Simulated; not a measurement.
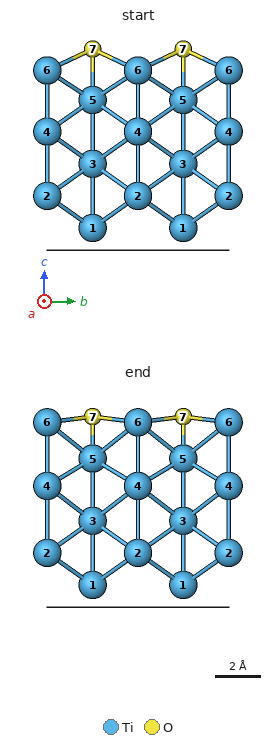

The structure of a slab of composition Ti₆O (cut from the Fm-3m phase) before (top) and after (bottom) a constrained relaxation, at one scale.

Style: ball-and-stick. Shown: the 2 × 2 repeat of the cell, outlined in the plane, without the vacuum, along the a axis.

Case: O put over a Ti atom of a lower plane. The slab is the (1 1 0) face of Ti with O on it. 3 atoms are held fixed.

All numbers below come from DFT PBEsol, scalar-relativistic, plane waves, PAW.

Input file:
```yaml
crystal:
  lattice:
    - [2.8679135959, 0.0, 0.0]
    - [0.0, 4.0558423031, 0.0]
    - [0.0, 0.0, 26.1697839898]
  atoms:
    - { symbol: Ti, position: [0.5, 0.5, 0.3248020695] }
    - { symbol: Ti, position: [0.0, 0.0, 0.3795964385] }
    - { symbol: Ti, position: [0.5, 0.5, 0.4343908074] }
    - { symbol: Ti, position: [0.0, 0.0, 0.4894145414] }
    - { symbol: Ti, position: [0.5, 0.5, 0.5435313401] }
    - { symbol: Ti, position: [0.0, 0.0, 0.5938857323] }
    - { symbol: O, position: [0.5, 0.5, 0.6305692602] }
basis:
  ecutwfc: 420
kpoints:
  mp_grid: { grid: [10, 7, 1] }
hamiltonian:
  xc: pbesol
scf:
  occupations: { method: gaussian, width: 0.1 }
output:
  forces: true
  eigenvalues: true
  write_density: true
  write_potential: true
  elf: true
  volumetric_format: npy
relax:
  adjacent_minimum: "off"
  f_tol: 0.03
  max_steps: 70
  constraints: [{ sites: [0, 1, 2] }]
efield:
  axis: 3
  dipole_correction: true
  ramp_width: 0.04
```

Command:
```bash
dft run input.yaml --threads 2 --pin off --max-ram 5120MiB --backend cpu --events-out ev --progress --plain --runs-dir out
```

Q: What changed between the two?

A: The energy falls by 1.597 eV per cell of the calculation in 6 geometry steps. The largest force component left free by the constraints goes from 4.2 to 0.001 eV/Å. The atom that moves furthest is O7 (0.47 Å along the normal (−c)). By element the largest moves are O 0.47 Å, Ti 0.23 Å. The cell doesn't change. Among the contacts that change: Ti5–O7 2.278 → 1.874 Å, Ti6–O7 2.663 → 2.497 Å, Ti5–Ti6 2.812 → 2.964 Å, Ti2–Ti4 2.874 → 2.994 Å. Bond angles that change, for instance: Ti6–O7–Ti6 137.7° → 168.2°, Ti5–O7–Ti6 68.9° → 84.1°, Ti6–O7–Ti6 99.2° → 108.6°.

Limits of the set-up: the periodic images lie only 2.9 Å apart, so the values are limited by the cell's size.

The PBEsol relaxation behind this (7 atoms in its input) took 1.7 min (wall time) on 2 threads of Intel Xeon Platinum 8488C (Sapphire Rapids), with a peak memory of 0.72 GiB. The host was shared, so the time is rough. The program was a development build.
